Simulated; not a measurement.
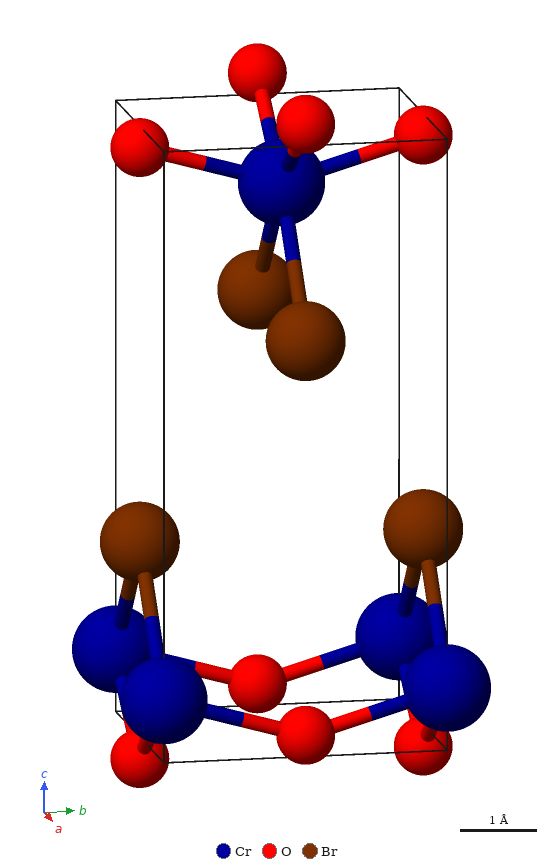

The image is a ball-and-stick drawing of a crystal, viewed slightly off an axis. The frame is the conventional unit cell; atoms at its boundary are shown with their periodic copies.

Q: What composition does the cell have?

A: CrBrO. The cell holds 2 Cr, 2 Br, 2 O, counting shared atoms by their share.

Q: Name the lattice type.

A: Primitive orthorhombic.

Q: Identify the space group.

A: Pmmn (No. 59), with Cr on 2a, O on 2b and Br on 2b.

Q: What lies around Cr?

A: Four O and two Br (about 2.0 Å to O, 2.4 Å to Br). Some metal-metal contacts may not be counted.

Q: Give the coordination environment of Br.

A: Each Br has two Cr in a bent arrangement at about 2.4 Å.

Q: Is the bonded network molecular, chain-like, layered or three-dimensional?

A: The contacts within bonding distance build CrBrO layers parallel to (001).

Shown is a structure as deposited in the Crystallography Open Database, scaled to 98.8 % of the listed volume, as it stood before any relaxation. It went into a calculation with the program.

At this level of theory the cell isn't at rest (compressed, at 11 GPa and forces up to 1.5 eV/Å), so its distances can differ from those at equilibrium, the more so the softer the solid.

Time and hardware: the run behind this (12 atoms in its input) took 1.8 min of wall time on 2 threads (processor not recorded). Launch command: `dft run input.yaml --threads 2 --pin off --max-ram 5120MiB --backend cpu --events-out ev --progress --plain --runs-dir out`. The program was a development build.
